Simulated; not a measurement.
## Geometry relaxation of Al8Ga7N17 (part 1 of 3)

- system: Al8Ga7N17 (defect cell, 32 atoms in the cell)
- method: DFT PBE, scalar-relativistic, plane waves, PAW, no spin polarisation

The structure derives from a Materials Project entry. It belongs to a series of runs on one base structure; here: N on a Ga site (a), charge +0, atoms relaxed at the host's cell.

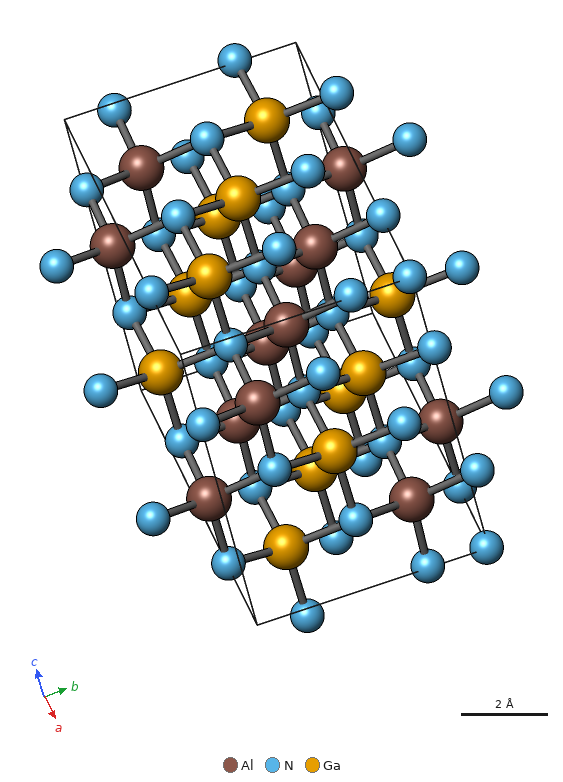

**Figure 1.** The input geometry (ball-and-stick view of the cell of the calculation, seen at an oblique angle; bonded neighbours outside the cell are drawn too). An atom can appear more than once, as a periodic image.

## The input
```yaml
crystal:
  lattice:
    - [-6.3365469572, 0.0, 4.4631407452]
    - [6.3365469572, 0.0, 4.4631407452]
    - [0.0, 6.3365469572, -4.4631407452]
  atoms:
    - { symbol: Al, position: [0.0, 0.75, 0.25] }
    - { symbol: Al, position: [0.75, 0.5, 0.75] }
    - { symbol: Al, position: [0.25, 0.5, 0.25] }
    - { symbol: Al, position: [0.75, 0.0, 0.25] }
    - { symbol: Al, position: [0.5, 0.75, 0.75] }
    - { symbol: Al, position: [0.0, 0.25, 0.75] }
    - { symbol: Al, position: [0.5, 0.25, 0.25] }
    - { symbol: Al, position: [0.25, 0.0, 0.75] }
    - { symbol: "N", position: [-0.007980029, -0.006568175, -0.0033575445] }
    - { symbol: Ga, position: [0.75, 0.75, 0.5] }
    - { symbol: Ga, position: [0.25, 0.75, 0.0] }
    - { symbol: Ga, position: [0.75, 0.25, 0.0] }
    - { symbol: Ga, position: [0.5, 0.0, 0.5] }
    - { symbol: Ga, position: [0.0, 0.5, 0.5] }
    - { symbol: Ga, position: [0.5, 0.5, 0.0] }
    - { symbol: Ga, position: [0.25, 0.25, 0.5] }
    - { symbol: "N", position: [0.9897972091, 0.7410243488, -0.0016663274] }
    - { symbol: "N", position: [0.7441374583, 0.4941374583, 0.5] }
    - { symbol: "N", position: [0.2441374583, 0.4941374583, 0.0] }
    - { symbol: "N", position: [0.7429909782, 1.0056139078, 0.0034528388] }
    - { symbol: "N", position: [0.4941374583, 0.7441374583, 0.5] }
    - { symbol: "N", position: [0.9941374583, 0.2441374583, 0.5] }
    - { symbol: "N", position: [0.4941374583, 0.2441374583, 0.0] }
    - { symbol: "N", position: [0.2441374583, 0.9941374583, 0.5] }
    - { symbol: "N", position: [0.7558625417, 0.7558625417, 0.25] }
    - { symbol: "N", position: [0.5058625417, 0.5058625417, 0.75] }
    - { symbol: "N", position: [0.0058625417, 0.5058625417, 0.25] }
    - { symbol: "N", position: [0.5058625417, 0.0058625417, 0.25] }
    - { symbol: "N", position: [0.2558625417, 0.7558625417, 0.75] }
    - { symbol: "N", position: [0.7558625417, 0.2558625417, 0.75] }
    - { symbol: "N", position: [0.266438884, 0.2567263326, 0.264187613] }
    - { symbol: "N", position: [0.0201657829, 0.0060444791, 0.7560539916] }
  host:
    lattice:
      - [3.1682734786, 0.0, 0.0]
      - [0.0, 3.1682734786, 0.0]
      - [0.0, 0.0, 4.4631407452]
    atoms:
      - { symbol: Al, position: [0.5, 0.5, 0.5] }
      - { symbol: Ga, position: [0.0, 0.0, 0.0] }
      - { symbol: "N", position: [0.5, 0.0, 0.7382749166] }
      - { symbol: "N", position: [0.0, 0.5, 0.2617250834] }
basis:
  ecutwfc: 420
  xc_grid: 2
kpoints:
  mp_grid: { grid: [2, 2, 2], shift: [0.5, 0.5, 0.5] }
hamiltonian:
  xc: pbe
scf:
  occupations: { method: gaussian, width: 0.01 }
output:
  forces: true
  stress: false
  eigenvalues: true
  charged_corrections:
    defect_position: [0.0, 0.0, 0.0]
    epsilon: [[9.6244, 0.0, 0.0], [0.0, 9.6244, 0.0], [0.0, 0.0, 9.6691]]
  write_density: true
  write_potential: true
  elf: true
  volumetric_format: npy
relax:
  adjacent_minimum: "off"
  f_tol: 0.025
  max_steps: 45
```

Hardware: 4 threads of Arm Neoverse N1, 24 GiB of memory available, shared host.

Launch command:
```bash
dft run input.yaml --threads 4 --pin off --max-ram 10240MiB --backend cpu --events-out ev --progress --plain --runs-dir out
```

## Output
```
Engine: dft, aarch64-unknown-linux-gnu
Pseudopotentials: kind: paw
Pseudopotential: Al, paw, valence charge 3, recommended cutoff 420 eV (normal), Al.paw
Pseudopotential: N, paw, valence charge 5, recommended cutoff 420 eV (normal), N.paw
Pseudopotential: Ga, paw, valence charge 13, recommended cutoff 420 eV (normal), Ga.paw
Functional definition: PBE
  parameter kappa = 0.804
  parameter beta = 0.06672455060314922
  exchange = pbe_x(kappa = kappa, mu = beta*pi^2/3)
  correlation = pbe_c(beta = beta)
Crystal: 32 atoms, lattice volume = 358.407 Å³
Basis set: ecut = 420 eV, 6979 PW (Γ), exchange–correlation on 108×108×108 points (8 copies of the dense FFT grid, shifted against one another)
Bands: 132, of which v1, the nominal top of the filled ones, is band 100 counted from 1 (99 counted from 0)
Symmetry: 1 space group operations
Space group: P1 (ITA 1), of the structure as read, at distance tolerance 7.1e-5 Å
k-points: 4 of 8 (time reversal used)
Non-local potential: Al, projectors of the file, l = 0: 2, l = 1: 2, l = 2: 1
Non-local potential: N, projectors of the file, l = 0: 2, l = 1: 2, l = 2: 1
Non-local potential: Ga, projectors of the file, l = 0: 2, l = 1: 2, l = 2: 3, l = 3: 1
PAW form: soft (Blöchl's): semilocal exchange-correlation on the pseudo side does not see the compensation charge
PAW one-centre angular grid: Al, 110 points (default); XC on 64 Gauss nodes
PAW one-centre angular grid: N, 110 points (default); XC on 64 Gauss nodes
PAW one-centre angular grid: Ga, 590 points (default); XC on 64 Gauss nodes
Initial density: superposition of atomic densities (neutral atoms: chi_scale 0, normalization atom), corrected by the library's trained network
Initial wavefunctions: pseudopotential atomic-orbital guess
Functional: x = pbe(κ = 0.804, μ = 0.2195149727645171), c = pbe(β = 0.06672455060314922)
SCF iter   1: F=—  HF=-37329.295283 eV  |F-HF|=—  |Δ(HF+E_count)|=         —  Δρ=3.75e-3  dr2=3.27e-2  ethr=1.77e-3  ⟨swp⟩=6.0  Hψ=2036  notcnv=0  defer=46
preconditioner: auto → Resta (q_TF=auto, 2.476 Å⁻¹)  ε∞=4.5  [insulator: Δε(μ)=1.563 eV  Ē_g=14.838 eV  σ=0.010 eV  W_gap=1.00  n_scr=86 (ndim 8)  ℏωp=27.7 eV  f_vac=0.000  D(μ)=0.00/eV (n_scr^D=0)  ε∞_Penn≈4.5]
SCF iter   2: F=—  HF=-37329.293016 eV  |F-HF|=—  |Δ(HF+E_count)|=   2.27e-3  Δρ=1.86e-3  dr2=8.33e-3  ethr=1.63e-5  ⟨swp⟩=2.0  Hψ=1010  notcnv=0  defer=101
SCF iter   3: F=—  HF=-37329.292368 eV  |F-HF|=—  |Δ(HF+E_count)|=   6.48e-4  Δρ=2.86e-4  dr2=3.87e-4  ethr=4.16e-6  ⟨swp⟩=2.0  Hψ=854  notcnv=0  defer=101
SCF iter   4: F=—  HF=-37329.292331 eV  |F-HF|=—  |Δ(HF+E_count)|=   3.71e-5  Δρ=1.19e-4  dr2=6.43e-5  ethr=1.94e-7  ⟨swp⟩=2.0  Hψ=820  notcnv=0  defer=101
iter 5 did not close the SCF: its close was put off for the readings that it lacked (scf_convergence_deferred on its scf_iter line)
SCF iter   5: F=-37329.292306 eV  HF=-37329.292310 eV  |F-HF|=3.22e-6  |Δ(HF+E_count)|=   2.12e-5  Δρ=5.11e-5  dr2=9.71e-6  ethr=3.21e-8  ⟨swp⟩=2.0  Hψ=824  notcnv=0  defer=101
SCF iter   6: F=-37329.292311 eV  HF=-37329.292310 eV  |F-HF|=3.36e-7  |Δ(HF+E_count)|=   6.21e-7  Δρ=1.58e-5  dr2=9.83e-7  ethr=4.85e-9  ⟨swp⟩=15.8  Hψ=4434  notcnv=0
SCF 1 converged in 6 iterations: F = -37329.292311 eV  dr2 = 9.83e-7
  greatest PAW one-centre occupation: 0.995 electrons in one spin orbital (limit 2), on the Ga atom at site 15 (counted from 0), in its partial waves of l = 2
relax step   1: F+E_penalty+E_count = -37329.29231061 eV  Δ(F+E_penalty+E_count) = +0.000e0 eV  max|allowed force component| = 2.007e0 eV/Å  Δτ_max = 0.0000 Å  (6 SCF iters, dr2 threshold 1.56e-5 eV, accepted)
Initial density: handed on by an earlier stage of this run
Initial wavefunctions: those handed on with the density
iter 1 solved again at ethr=5.59e-5 eV; its pass at ethr=3.10e-3 eV (dr2=1.12e-1 eV) is discarded
SCF iter   1: F=—  HF=-37329.594399 eV  |F-HF|=—  |Δ(HF+E_count)|=         —  Δρ=7.27e-3  dr2=1.15e-1  ethr=5.59e-5  ⟨swp⟩=2.0  Hψ=1405  notcnv=0  defer=101
preconditioner: auto → Resta (q_TF=auto, 2.476 Å⁻¹)  ε∞=4.5  [insulator: Δε(μ)=1.692 eV  Ē_g=14.851 eV  σ=0.010 eV  W_gap=1.00  n_scr=86 (ndim 8)  ℏωp=27.7 eV  f_vac=0.000  D(μ)=0.00/eV (n_scr^D=0)  ε∞_Penn≈4.5]
SCF iter   2: F=—  HF=-37329.572396 eV  |F-HF|=—  |Δ(HF+E_count)|=   2.20e-2  Δρ=3.55e-3  dr2=2.68e-2  ethr=5.59e-5  ⟨swp⟩=2.0  Hψ=458  notcnv=0  defer=101
SCF iter   3: F=—  HF=-37329.567014 eV  |F-HF|=—  |Δ(HF+E_count)|=   5.38e-3  Δρ=5.06e-4  dr2=1.05e-3  ethr=1.34e-5  ⟨swp⟩=2.2  Hψ=805  notcnv=0  defer=101
SCF iter   4: F=—  HF=-37329.566952 eV  |F-HF|=—  |Δ(HF+E_count)|=   6.26e-5  Δρ=1.51e-4  dr2=7.92e-5  ethr=5.26e-7  ⟨swp⟩=2.0  Hψ=788  notcnv=0  defer=101
iter 5 did not close the SCF: its close was put off for the readings that it lacked (scf_convergence_deferred on its scf_iter line)
SCF iter   5: F=-37329.566906 eV  HF=-37329.566951 eV  |F-HF|=4.47e-5  |Δ(HF+E_count)|=   6.87e-7  Δρ=8.38e-5  dr2=1.79e-5  ethr=3.96e-8  ⟨swp⟩=2.0  Hψ=824  notcnv=0  defer=101
SCF iter   6: F=-37329.566935 eV  HF=-37329.566935 eV  |F-HF|=3.34e-7  |Δ(HF+E_count)|=   1.61e-5  Δρ=2.45e-5  dr2=2.21e-6  ethr=8.97e-9  ⟨swp⟩=16.8  Hψ=4403  notcnv=0
SCF 2 converged in 6 iterations: F = -37329.566935 eV  dr2 = 2.21e-6
[... from here on the iterations of each SCF are left out, up to the last one ...]
relax step   2: F+E_penalty+E_count = -37329.56693537 eV  Δ(F+E_penalty+E_count) = -2.746e-1 eV  max|allowed force component| = 8.987e-1 eV/Å  Δτ_max = 0.0847 Å  (6 SCF iters, dr2 threshold 1.00e-4 eV, accepted)
preconditioner: auto → Resta (q_TF=auto, 2.476 Å⁻¹)  ε∞=4.5  [insulator: Δε(μ)=1.683 eV  Ē_g=14.846 eV  σ=0.010 eV  W_gap=1.00  n_scr=86 (ndim 8)  ℏωp=27.7 eV  f_vac=0.000  D(μ)=0.00/eV (n_scr^D=0)  ε∞_Penn≈4.5]
SCF 3 converged in 6 iterations: F = -37329.661354 eV  dr2 = 6.49e-7
relax step   3: F+E_penalty+E_count = -37329.66135447 eV  Δ(F+E_penalty+E_count) = -9.442e-2 eV  max|allowed force component| = 2.694e-1 eV/Å  Δτ_max = 0.0521 Å  (6 SCF iters, dr2 threshold 5.05e-5 eV, accepted)
preconditioner: auto → Resta (q_TF=auto, 2.476 Å⁻¹)  ε∞=4.5  [insulator: Δε(μ)=1.541 eV  Ē_g=14.848 eV  σ=0.010 eV  W_gap=1.00  n_scr=86 (ndim 8)  ℏωp=27.7 eV  f_vac=0.000  D(μ)=0.00/eV (n_scr^D=0)  ε∞_Penn≈4.5]
SCF 4 converged in 6 iterations: F = -37329.674973 eV  dr2 = 1.13e-6
relax step   4: F+E_penalty+E_count = -37329.67497339 eV  Δ(F+E_penalty+E_count) = -1.362e-2 eV  max|allowed force component| = 2.066e-1 eV/Å  Δτ_max = 0.0346 Å  (6 SCF iters, dr2 threshold 6.52e-6 eV, accepted)
preconditioner: auto → Resta (q_TF=auto, 2.476 Å⁻¹)  ε∞=4.5  [insulator: Δε(μ)=1.511 eV  Ē_g=14.851 eV  σ=0.010 eV  W_gap=1.00  n_scr=86 (ndim 8)  ℏωp=27.7 eV  f_vac=0.000  D(μ)=0.00/eV (n_scr^D=0)  ε∞_Penn≈4.5]
SCF 5 converged in 6 iterations: F = -37329.685944 eV  dr2 = 1.73e-7
relax step   5: F+E_penalty+E_count = -37329.68594366 eV  Δ(F+E_penalty+E_count) = -1.097e-2 eV  max|allowed force component| = 2.140e-1 eV/Å  Δτ_max = 0.0135 Å  (6 SCF iters, dr2 threshold 3.84e-6 eV, accepted)
preconditioner: auto → Resta (q_TF=auto, 2.476 Å⁻¹)  ε∞=4.5  [insulator: Δε(μ)=1.307 eV  Ē_g=14.863 eV  σ=0.010 eV  W_gap=1.00  n_scr=86 (ndim 8)  ℏωp=27.7 eV  f_vac=0.000  D(μ)=0.00/eV (n_scr^D=0)  ε∞_Penn≈4.5]
SCF 6 converged in 6 iterations: F = -37329.712958 eV  dr2 = 1.74e-6
relax step   6: F+E_penalty+E_count = -37329.71295840 eV  Δ(F+E_penalty+E_count) = -2.701e-2 eV  max|allowed force component| = 3.724e-1 eV/Å  Δτ_max = 0.0493 Å  (6 SCF iters, dr2 threshold 2.69e-5 eV, accepted)
preconditioner: auto → Resta (q_TF=auto, 2.476 Å⁻¹)  ε∞=4.5  [insulator: Δε(μ)=1.150 eV  Ē_g=14.876 eV  σ=0.010 eV  W_gap=1.00  n_scr=86 (ndim 8)  ℏωp=27.7 eV  f_vac=0.000  D(μ)=0.00/eV (n_scr^D=0)  ε∞_Penn≈4.5]
SCF 7 converged in 6 iterations: F = -37329.758452 eV  dr2 = 1.25e-6
relax step   7: F+E_penalty+E_count = -37329.75845163 eV  Δ(F+E_penalty+E_count) = -4.549e-2 eV  max|allowed force component| = 5.386e-1 eV/Å  Δτ_max = 0.0399 Å  (6 SCF iters, dr2 threshold 1.00e-4 eV, accepted)
preconditioner: auto → Resta (q_TF=auto, 2.476 Å⁻¹)  ε∞=4.4  [insulator: Δε(μ)=0.919 eV  Ē_g=14.988 eV  σ=0.010 eV  W_gap=1.00  n_scr=86 (ndim 8)  ℏωp=27.7 eV  f_vac=0.000  D(μ)=0.00/eV (n_scr^D=0)  ε∞_Penn≈4.4]
SCF 8 converged in 6 iterations: F = -37330.011156 eV  dr2 = 2.55e-5
relax step   8: F+E_penalty+E_count = -37330.01115648 eV  Δ(F+E_penalty+E_count) = -2.527e-1 eV  max|allowed force component| = 5.883e-1 eV/Å  Δτ_max = 0.1615 Å  (6 SCF iters, dr2 threshold 1.00e-4 eV, accepted)
preconditioner: auto → Resta (q_TF=auto, 2.476 Å⁻¹)  ε∞=4.4  [insulator: Δε(μ)=1.200 eV  Ē_g=15.056 eV  σ=0.010 eV  W_gap=1.00  n_scr=86 (ndim 8)  ℏωp=27.7 eV  f_vac=0.000  D(μ)=0.00/eV (n_scr^D=0)  ε∞_Penn≈4.4]
SCF 9 converged in 6 iterations: F = -37329.703875 eV  dr2 = 1.57e-5
relax step   9: F+E_penalty+E_count = -37329.70387494 eV  Δ(F+E_penalty+E_count) = +3.073e-1 eV  max|allowed force component| = 5.103e0 eV/Å  Δτ_max = 0.1567 Å  (6 SCF iters, dr2 threshold 1.00e-4 eV, rejected (line search))
preconditioner: auto → Resta (q_TF=auto, 2.476 Å⁻¹)  ε∞=4.4  [insulator: Δε(μ)=0.906 eV  Ē_g=14.980 eV  σ=0.010 eV  W_gap=1.00  n_scr=86 (ndim 8)  ℏωp=27.7 eV  f_vac=0.000  D(μ)=0.00/eV (n_scr^D=0)  ε∞_Penn≈4.4]
SCF 10 converged in 9 iterations: F = -37330.131078 eV  dr2 = 1.00e-8
relax step  10: F+E_penalty+E_count = -37330.13107785 eV  Δ(F+E_penalty+E_count) = -1.199e-1 eV  max|allowed force component| = 9.456e-1 eV/Å  Δτ_max = 0.0784 Å  (9 SCF iters, accepted)
preconditioner: auto → Resta (q_TF=auto, 2.476 Å⁻¹)  ε∞=4.4  [insulator: Δε(μ)=1.085 eV  Ē_g=15.017 eV  σ=0.010 eV  W_gap=1.00  n_scr=86 (ndim 8)  ℏωp=27.7 eV  f_vac=0.000  D(μ)=0.00/eV (n_scr^D=0)  ε∞_Penn≈4.4]
SCF 11 converged in 6 iterations: F = -37330.253058 eV  dr2 = 5.24e-6
relax step  11: F+E_penalty+E_count = -37330.25305778 eV  Δ(F+E_penalty+E_count) = -1.220e-1 eV  max|allowed force component| = 8.834e-1 eV/Å  Δτ_max = 0.1000 Å  (6 SCF iters, dr2 threshold 1.00e-4 eV, accepted)
preconditioner: auto → Resta (q_TF=auto, 2.476 Å⁻¹)  ε∞=4.4  [insulator: Δε(μ)=1.503 eV  Ē_g=15.079 eV  σ=0.010 eV  W_gap=1.00  n_scr=86 (ndim 8)  ℏωp=27.7 eV  f_vac=0.000  D(μ)=0.00/eV (n_scr^D=0)  ε∞_Penn≈4.4]
SCF 12 converged in 6 iterations: F = -37330.352922 eV  dr2 = 2.52e-5
relax step  12: F+E_penalty+E_count = -37330.35292232 eV  Δ(F+E_penalty+E_count) = -9.986e-2 eV  max|allowed force component| = 1.733e0 eV/Å  Δτ_max = 0.1465 Å  (6 SCF iters, dr2 threshold 1.00e-4 eV, accepted)
preconditioner: auto → Resta (q_TF=auto, 2.476 Å⁻¹)  ε∞=4.4  [insulator: Δε(μ)=1.296 eV  Ē_g=15.056 eV  σ=0.010 eV  W_gap=1.00  n_scr=86 (ndim 8)  ℏωp=27.7 eV  f_vac=0.000  D(μ)=0.00/eV (n_scr^D=0)  ε∞_Penn≈4.4]
SCF 13 converged in 6 iterations: F = -37330.408014 eV  dr2 = 5.62e-7
relax step  13: F+E_penalty+E_count = -37330.40801356 eV  Δ(F+E_penalty+E_count) = -5.509e-2 eV  max|allowed force component| = 1.262e0 eV/Å  Δτ_max = 0.0440 Å  (6 SCF iters, dr2 threshold 1.00e-4 eV, accepted)
preconditioner: auto → Resta (q_TF=auto, 2.476 Å⁻¹)  ε∞=4.4  [insulator: Δε(μ)=1.243 eV  Ē_g=15.050 eV  σ=0.010 eV  W_gap=1.00  n_scr=86 (ndim 8)  ℏωp=27.7 eV  f_vac=0.000  D(μ)=0.00/eV (n_scr^D=0)  ε∞_Penn≈4.4]
SCF 14 converged in 6 iterations: F = -37330.461696 eV  dr2 = 1.00e-6
relax step  14: F+E_penalty+E_count = -37330.46169599 eV  Δ(F+E_penalty+E_count) = -5.368e-2 eV  max|allowed force component| = 9.197e-2 eV/Å  Δτ_max = 0.0545 Å  (6 SCF iters, dr2 threshold 1.00e-4 eV, accepted)
preconditioner: auto → Resta (q_TF=auto, 2.476 Å⁻¹)  ε∞=4.4  [insulator: Δε(μ)=1.265 eV  Ē_g=15.042 eV  σ=0.010 eV  W_gap=1.00  n_scr=86 (ndim 8)  ℏωp=27.7 eV  f_vac=0.000  D(μ)=0.00/eV (n_scr^D=0)  ε∞_Penn≈4.4]
SCF 15 converged in 6 iterations: F = -37330.464741 eV  dr2 = 5.10e-8
relax step  15: F+E_penalty+E_count = -37330.46474105 eV  Δ(F+E_penalty+E_count) = -3.045e-3 eV  max|allowed force component| = 5.881e-2 eV/Å  Δτ_max = 0.0090 Å  (6 SCF iters, accepted)
preconditioner: auto → Resta (q_TF=auto, 2.476 Å⁻¹)  ε∞=4.4  [insulator: Δε(μ)=1.270 eV  Ē_g=15.040 eV  σ=0.010 eV  W_gap=1.00  n_scr=86 (ndim 8)  ℏωp=27.7 eV  f_vac=0.000  D(μ)=0.00/eV (n_scr^D=0)  ε∞_Penn≈4.4]
SCF 16 converged in 6 iterations: F = -37330.465111 eV  dr2 = 2.70e-8
```

Time and hardware: the PBE relaxation behind this (32 atoms in its input) took 4.5 min of wall time on 4 threads of Arm Neoverse N1. The machine was shared with other jobs. The program was a development build.
